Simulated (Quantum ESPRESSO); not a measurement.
**Electronic-structure run, with input and output: TiSi2**

TiSi2 (Cmcm, 6 atoms in the cell), computed with Kohn-Sham DFT of a periodic cell, PBEsol, GBRV 1.5 PBEsol, no spin polarisation (Quantum ESPRESSO 7.5).

The structure derives from a Materials Project entry.

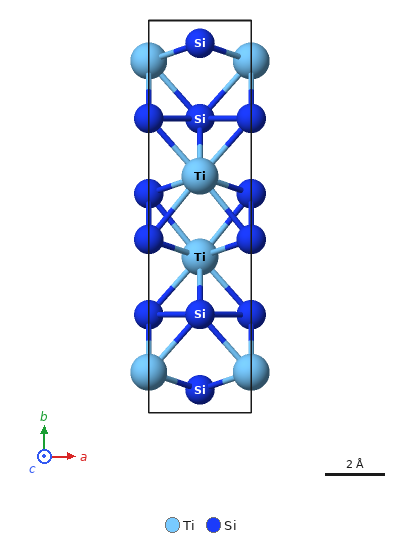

**Figure 1.** The structure as given in the input (ball-and-stick view of the cell 2 times as large as that of the calculation, set on its symmetry axes, along the c axis). An atom can appear more than once, as a periodic image.

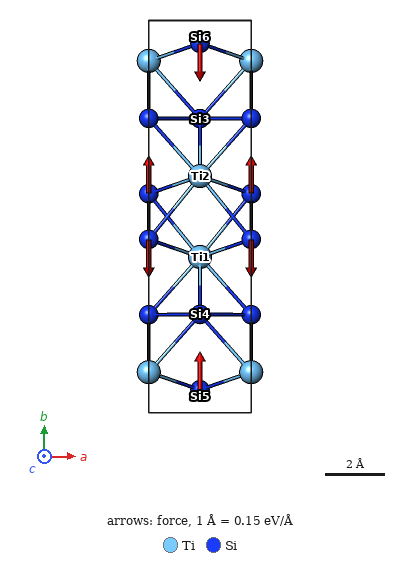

**Figure 2.** Forces on the atoms as red arrows (ball-and-stick view of the cell 2 times as large as that of the calculation, set on its symmetry axes, along the c axis; atoms are numbered from 1 in the order of the input); the smallest are left out. The largest act on Si5, Si6 (0.20 eV/Å). The geometry is not a stationary point of this energy.

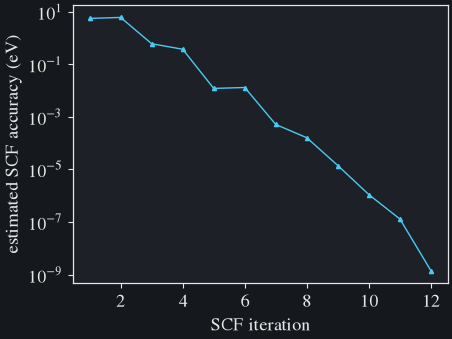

**Figure 3.** Convergence of the self-consistent field: estimated SCF accuracy against the iteration. The field takes 12 iterations in all.

The input and output of the run follow.

**The input**
```
&CONTROL
  calculation = 'scf'
  prefix = 'pwscf'
  outdir = './tmp'
  pseudo_dir = './pseudo'
  tprnfor = .true.
  tstress = .true.
  disk_io = 'low'
/
&SYSTEM
  ibrav = 0
  celldm(1) = 8
  nat = 6
  ntyp = 2
  ecutwfc = 45
  ecutrho = 360
  nbnd = 28
  occupations = 'smearing'
  smearing = 'fd'
  degauss = 0.00367493
/
&ELECTRONS
  conv_thr = 1.2d-09
  electron_maxstep = 120
  mixing_beta = 0.5
/
ATOMIC_SPECIES
Ti    47.8670 ti_pbesol_v1.4.uspp.F.UPF
Si    28.0850 si_pbesol_v1.uspp.F.UPF
CELL_PARAMETERS alat
  0.4169456348063  -1.5966488625488   0.0000000000000
  0.4169456348063   1.5966488625488   0.0000000000000
  0.0000000000000   0.0000000000000   0.8421502987431
ATOMIC_POSITIONS crystal
Ti     0.1031180800    0.8968819200    0.2500000000
Ti     0.8968819200    0.1031180800    0.7500000000
Si     0.7503148200    0.2496851800    0.2500000000
Si     0.2496851800    0.7503148200    0.7500000000
Si     0.4417485500    0.5582514500    0.2500000000
Si     0.5582514500    0.4417485500    0.7500000000
K_POINTS automatic
8 8 8 0 0 0
```

**File bands.in**
```
&CONTROL
  calculation = 'bands'
  prefix = 'pwscf'
  outdir = './tmp'
  pseudo_dir = './pseudo'
  disk_io = 'low'
  verbosity = 'high'
/
&SYSTEM
  ibrav = 0
  celldm(1) = 8
  nat = 6
  ntyp = 2
  ecutwfc = 45
  ecutrho = 360
  nbnd = 28
  occupations = 'smearing'
  smearing = 'fd'
  degauss = 0.00367493
/
&ELECTRONS
  conv_thr = 1d-08
  electron_maxstep = 120
  mixing_beta = 0.5
  diago_full_acc = .true.
  startingwfc = 'random'
/
ATOMIC_SPECIES
Ti    47.8670 ti_pbesol_v1.4.uspp.F.UPF
Si    28.0850 si_pbesol_v1.uspp.F.UPF
CELL_PARAMETERS alat
  0.4169456348063  -1.5966488625488   0.0000000000000
  0.4169456348063   1.5966488625488   0.0000000000000
  0.0000000000000   0.0000000000000   0.8421502987431
ATOMIC_POSITIONS crystal
Ti     0.1031180800    0.8968819200    0.2500000000
Ti     0.8968819200    0.1031180800    0.7500000000
Si     0.7503148200    0.2496851800    0.2500000000
Si     0.2496851800    0.7503148200    0.7500000000
Si     0.4417485500    0.5582514500    0.2500000000
Si     0.5582514500    0.4417485500    0.7500000000
K_POINTS crystal
60
 0.0000000000  0.0000000000  0.0000000000 1
 0.0445080432  0.0445080432  0.0000000000 1
 0.0890160864  0.0890160864  0.0000000000 1
 0.1335241296  0.1335241296  0.0000000000 1
 0.1780321728  0.1780321728  0.0000000000 1
 0.2225402160  0.2225402160  0.0000000000 1
 0.2670482592  0.2670482592  0.0000000000 1
 0.0000000000  0.5000000000  0.0000000000 1
 0.0000000000  0.5000000000  0.1000000000 1
 0.0000000000  0.5000000000  0.2000000000 1
 0.0000000000  0.5000000000  0.3000000000 1
 0.0000000000  0.5000000000  0.4000000000 1
 0.0000000000  0.5000000000  0.5000000000 1
 0.2670482592  0.2670482592  0.5000000000 1
 0.2225402160  0.2225402160  0.5000000000 1
 0.1780321728  0.1780321728  0.5000000000 1
 0.1335241296  0.1335241296  0.5000000000 1
 0.0890160864  0.0890160864  0.5000000000 1
 0.0445080432  0.0445080432  0.5000000000 1
 0.0000000000  0.0000000000  0.5000000000 1
 0.0000000000  0.0000000000  0.4166666667 1
 0.0000000000  0.0000000000  0.3333333333 1
 0.0000000000  0.0000000000  0.2500000000 1
 0.0000000000  0.0000000000  0.1666666667 1
 0.0000000000  0.0000000000  0.0833333333 1
 0.0000000000  0.0000000000  0.0000000000 1
-0.1666666667  0.1666666667  0.0000000000 1
-0.3333333333  0.3333333333  0.0000000000 1
-0.5000000000  0.5000000000  0.0000000000 1
-0.4611747099  0.5388252901  0.0000000000 1
-0.4223494197  0.5776505803  0.0000000000 1
-0.3835241296  0.6164758704  0.0000000000 1
-0.3446988395  0.6553011605  0.0000000000 1
-0.3058735493  0.6941264507  0.0000000000 1
-0.2670482592  0.7329517408  0.0000000000 1
-0.2670482592  0.7329517408  0.0833333333 1
-0.2670482592  0.7329517408  0.1666666667 1
-0.2670482592  0.7329517408  0.2500000000 1
-0.2670482592  0.7329517408  0.3333333333 1
-0.2670482592  0.7329517408  0.4166666667 1
-0.2670482592  0.7329517408  0.5000000000 1
-0.3003270793  0.6996729207  0.5000000000 1
-0.3336058994  0.6663941006  0.5000000000 1
-0.3668847195  0.6331152805  0.5000000000 1
-0.4001635397  0.5998364603  0.5000000000 1
-0.4334423598  0.5665576402  0.5000000000 1
-0.4667211799  0.5332788201  0.5000000000 1
-0.5000000000  0.5000000000  0.5000000000 1
-0.5000000000  0.5000000000  0.4375000000 1
-0.5000000000  0.5000000000  0.3750000000 1
-0.5000000000  0.5000000000  0.3125000000 1
-0.5000000000  0.5000000000  0.2500000000 1
-0.5000000000  0.5000000000  0.1875000000 1
-0.5000000000  0.5000000000  0.1250000000 1
-0.5000000000  0.5000000000  0.0625000000 1
-0.5000000000  0.5000000000  0.0000000000 1
 0.0000000000  0.0000000000  0.5000000000 1
-0.1666666667  0.1666666667  0.5000000000 1
-0.3333333333  0.3333333333  0.5000000000 1
-0.5000000000  0.5000000000  0.5000000000 1
```

Run as:
```bash
OMP_NUM_THREADS=1 mpirun -n 2 pw.x -nk 2 -in pw.in > pw.out
OMP_NUM_THREADS=1 mpirun -n 2 pw.x -nk 2 -in bands.in > bands.out
```

**Log**
```
This program is part of the open-source Quantum ESPRESSO suite
     for quantum simulation of materials; please cite
         "P. Giannozzi et al., J. Phys.:Condens. Matter 21 395502 (2009);
         "P. Giannozzi et al., J. Phys.:Condens. Matter 29 465901 (2017);
         "P. Giannozzi et al., J. Chem. Phys. 152 154105 (2020);
          URL
     in publications or presentations arising from this work. More details at

     Message from routine setup:
     using ibrav=0 with symmetry is DISCOURAGED, use correct ibrav instead

     K-points division:     npool     =       2
     Subspace diagonalization in iterative solution of the eigenvalue problem:
     a serial algorithm will be used

     G-vector sticks info
     --------------------
     sticks:   dense  smooth     PW     G-vecs:    dense   smooth      PW
     Sum        2441    1229    411                66185    23453    4547

     Using Slab Decomposition

     bravais-lattice index     =            0
     lattice parameter (alat)  =       8.0000  a.u.
     unit-cell volume          =     574.0879 (a.u.)^3
     number of atoms/cell      =            6
     number of atomic types    =            2
     number of electrons       =        40.00
     number of Kohn-Sham states=           28
     kinetic-energy cutoff     =      45.0000  Ry
     charge density cutoff     =     360.0000  Ry
     scf convergence threshold =      1.2E-09
     mixing beta               =       0.5000
     number of iterations used =            8  plain     mixing
     Exchange-correlation= SLA  PW   PSX  PSC
                           (   1   4  10   8   0   0   0)

     celldm(1)=   8.000000  celldm(2)=   0.000000  celldm(3)=   0.000000
     celldm(4)=   0.000000  celldm(5)=   0.000000  celldm(6)=   0.000000

     crystal axes: (cart. coord. in units of alat)
               a(1) = (   0.416946  -1.596649   0.000000 )
               a(2) = (   0.416946   1.596649   0.000000 )
               a(3) = (   0.000000   0.000000   0.842150 )

     reciprocal axes: (cart. coord. in units 2 pi/alat)
               b(1) = (  1.199197 -0.313156  0.000000 )
               b(2) = (  1.199197  0.313156 -0.000000 )
               b(3) = ( -0.000000  0.000000  1.187436 )

     PseudoPot. # 1 for Ti read from file:
     ti_pbesol_v1.4.uspp.F.UPF
     Pseudo is Ultrasoft + core correction, Zval = 12.0
     Generated by new atomic code, or converted to UPF format
     Using radial grid of  851 points,  6 beta functions with:
                l(1) =   0
                l(2) =   0
                l(3) =   1
                l(4) =   1
                l(5) =   2
                l(6) =   2
     Q(r) pseudized with  6 coefficients,  rinner =    1.000   1.000   1.000
                                                       1.000   1.000

     PseudoPot. # 2 for Si read from file:
     si_pbesol_v1.uspp.F.UPF
     Pseudo is Ultrasoft + core correction, Zval =  4.0
     Generated by new atomic code, or converted to UPF format
     Using radial grid of  899 points,  6 beta functions with:
                l(1) =   0
                l(2) =   0
                l(3) =   1
                l(4) =   1
                l(5) =   2
                l(6) =   2
     Q(r) pseudized with  8 coefficients,  rinner =    0.900   0.900   0.900
                                                       0.900   0.900

     atomic species   valence    mass     pseudopotential
     Ti               12.00    47.86700     Ti( 1.00)
     Si                4.00    28.08500     Si( 1.00)

      8 Sym. Ops., with inversion, found ( 4 have fractional translation)

   Cartesian axes

     site n.     atom                  positions (alat units)
         1        Ti     tau(   1) = (   0.4169456   1.2673621   0.2105376  )
         2        Ti     tau(   2) = (   0.4169456  -1.2673621   0.6316127  )
         3        Si     tau(   3) = (   0.4169456  -0.7993297   0.2105376  )
         4        Si     tau(   4) = (   0.4169456   0.7993297   0.6316127  )
         5        Si     tau(   5) = (   0.4169456   0.1860142   0.2105376  )
         6        Si     tau(   6) = (   0.4169456  -0.1860142   0.6316127  )

     number of k points=   105  Fermi-Dirac smearing, width (Ry)=  0.0037

     Number of k-points >= 100: set verbosity='high' to print them.

     Dense  grid:    66185 G-vectors     FFT dimensions: (  80,  80,  48)

     Smooth grid:    23453 G-vectors     FFT dimensions: (  60,  60,  30)

     Check: negative core charge=   -0.000006

     Initial potential from superposition of free atoms

     starting charge      37.9973, renormalised to      40.0000

     negative rho (up, down):  2.175E-03 0.000E+00
     Starting wfcs are   36 randomized atomic wfcs

     Self-consistent Calculation

     iteration #  1     ecut=    45.00 Ry     beta= 0.50
     Davidson diagonalization with overlap
     ethr =  1.00E-02,  avg # of iterations =  3.5

     negative rho (up, down):  1.972E-03 0.000E+00

     total energy              =    -276.67806238 Ry
     estimated scf accuracy    <       0.40580919 Ry

     iteration #  2     ecut=    45.00 Ry     beta= 0.50
     Davidson diagonalization with overlap
     ethr =  1.01E-03,  avg # of iterations =  3.5

     negative rho (up, down):  1.731E-03 0.000E+00

     total energy              =    -276.74430704 Ry
     estimated scf accuracy    <       0.43846966 Ry

     iteration #  3     ecut=    45.00 Ry     beta= 0.50
     Davidson diagonalization with overlap
     ethr =  1.01E-03,  avg # of iterations =  2.0

     negative rho (up, down):  1.485E-03 0.000E+00

     total energy              =    -276.81467885 Ry
     estimated scf accuracy    <       0.04391411 Ry

     iteration #  4     ecut=    45.00 Ry     beta= 0.50
     Davidson diagonalization with overlap
     ethr =  1.10E-04,  avg # of iterations =  4.1

     negative rho (up, down):  1.353E-03 0.000E+00

     total energy              =    -276.82297427 Ry
     estimated scf accuracy    <       0.02721259 Ry

     iteration #  5     ecut=    45.00 Ry     beta= 0.50
     Davidson diagonalization with overlap
     ethr =  6.80E-05,  avg # of iterations =  2.1

     negative rho (up, down):  1.287E-03 0.000E+00

     total energy              =    -276.82594736 Ry
     estimated scf accuracy    <       0.00085862 Ry

     iteration #  6     ecut=    45.00 Ry     beta= 0.50
     Davidson diagonalization with overlap
     c_bands:  1 eigenvalues not converged
     c_bands:  1 eigenvalues not converged
     c_bands:  1 eigenvalues not converged
     ethr =  2.15E-06,  avg # of iterations =  7.8

     negative rho (up, down):  1.246E-03 0.000E+00

     total energy              =    -276.82642368 Ry
     estimated scf accuracy    <       0.00094367 Ry

     iteration #  7     ecut=    45.00 Ry     beta= 0.50
     Davidson diagonalization with overlap
     ethr =  2.15E-06,  avg # of iterations =  2.2

     negative rho (up, down):  1.236E-03 0.000E+00

     total energy              =    -276.82652650 Ry
     estimated scf accuracy    <       0.00003766 Ry

     iteration #  8     ecut=    45.00 Ry     beta= 0.50
     Davidson diagonalization with overlap
     ethr =  9.41E-08,  avg # of iterations =  4.2

     negative rho (up, down):  1.236E-03 0.000E+00

     total energy              =    -276.82654958 Ry
     estimated scf accuracy    <       0.00001207 Ry

     iteration #  9     ecut=    45.00 Ry     beta= 0.50
     Davidson diagonalization with overlap
     ethr =  3.02E-08,  avg # of iterations =  2.0

     negative rho (up, down):  1.236E-03 0.000E+00

     total energy              =    -276.82655067 Ry
     estimated scf accuracy    <       0.00000105 Ry

     iteration # 10     ecut=    45.00 Ry     beta= 0.50
     Davidson diagonalization with overlap
     ethr =  2.63E-09,  avg # of iterations =  4.0

     negative rho (up, down):  1.236E-03 0.000E+00

     total energy              =    -276.82655110 Ry
     estimated scf accuracy    <       0.00000008 Ry

     iteration # 11     ecut=    45.00 Ry     beta= 0.50
     Davidson diagonalization with overlap
     ethr =  1.93E-10,  avg # of iterations =  3.1

     negative rho (up, down):  1.236E-03 0.000E+00

     total energy              =    -276.82655112 Ry
     estimated scf accuracy    <          9.2E-09 Ry

     iteration # 12     ecut=    45.00 Ry     beta= 0.50
     Davidson diagonalization with overlap
     ethr =  2.29E-11,  avg # of iterations =  3.6

     negative rho (up, down):  1.236E-03 0.000E+00

     End of self-consistent calculation

     Number of k-points >= 100: set verbosity='high' to print the bands.

     the Fermi energy is    12.8638 ev

!    total energy              =    -276.82655112 Ry
     estimated scf accuracy    <          1.0E-10 Ry
     smearing contrib. (-TS)   =      -0.00088016 Ry
     internal energy E=F+TS    =    -276.82567096 Ry

     The total energy is F=E-TS. E is the sum of the following terms:
     one-electron contribution =     -94.38413786 Ry
     hartree contribution      =      65.48146364 Ry
     xc contribution           =     -53.45896461 Ry
     ewald contribution        =    -194.46403213 Ry

     convergence has been achieved in  12 iterations

     negative rho (up, down):  1.236E-03 0.000E+00

     Forces acting on atoms (cartesian axes, Ry/au):

     atom    1 type  1   force =    -0.00000000    0.00018213   -0.00000000
     atom    2 type  1   force =     0.00000000   -0.00018213    0.00000000
     atom    3 type  2   force =    -0.00000000   -0.00042193    0.00000000
     atom    4 type  2   force =     0.00000000    0.00042193    0.00000000
     atom    5 type  2   force =    -0.00000000    0.00778962    0.00000000
     atom    6 type  2   force =    -0.00000000   -0.00778962    0.00000000

     Total force =     0.011035     Total SCF correction =     0.000051

     Computing stress (Cartesian axis) and pressure

     negative rho (up, down):  1.236E-03 0.000E+00
          total   stress  (Ry/bohr**3)                   (kbar)     P=      -22.18
  -0.00015895   0.00000000   0.00000000          -23.38        0.00        0.00
  -0.00000000  -0.00017374   0.00000000           -0.00      -25.56        0.00
   0.00000000   0.00000000  -0.00011966            0.00        0.00      -17.60

=------------------------------------------------------------------------------=
   JOB DONE.
=------------------------------------------------------------------------------=
```

**Key numbers**

- outcome: converged
- space group (tolerance 0.01 Å): Cmcm (63)
- electrons treated: 40
- free energy: −3766.4171 eV
- Fermi energy: 12.864 eV
- gap on the k-point mesh: none (metallic)
- pressure: −2.22 GPa
- largest force (length of the vector): 0.200 eV/Å
- hardware: 2 threads of Intel Xeon (Granite Rapids), 16 GiB of memory available, shared host
- wall time: 2 min (CPU time 4.1 min)
- peak memory: 0.5 GiB

**Notes**

Notes on the run: negative rho.
